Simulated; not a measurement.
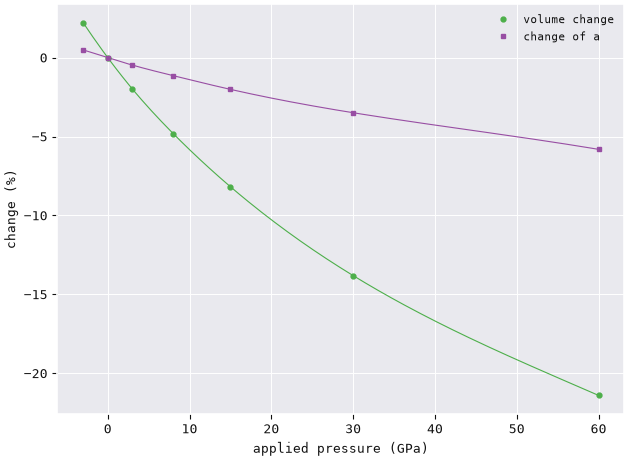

Calculation: volume, enthalpy and cell of a crystal along a series of hydrostatic pressures at zero temperature, keeping its symmetry; changes are against the given cell; the k mesh follows the cell and the gap; plane waves with PAW datasets, Γ-centred k mesh. Level: r2SCAN, no spin polarisation.

- wave cutoff: 500 eV
- occupations: Gaussian
- k mesh at zero pressure: 18×18×10
- smearing width at zero pressure: 0.1 eV

Cell as given: a = 3.013 Å, b = 3.013 Å, c = 4.065 Å, α = 90.00°, β = 90.00°, γ = 120.00°; 3 atoms.

Figure. Volume change and change of a against applied pressure for AgB₂, space group P6/mmm (No. 191).

The change of b equals the change of a.

The volume change falls from 2.21 % at applied pressure −3 GPa to −21.40 % at 60 GPa. The change of a falls from 0.49 % at applied pressure −3 GPa to −5.81 % at 60 GPa. The solid is metallic at every point.

Timing: 7 timed runs behind this (inputs of 3 atoms) took 40 to 54 s of wall time each (median 42 s), on one thread (processor not recorded). For example: r2SCAN cell relaxation, 41 s. The program was a development build.
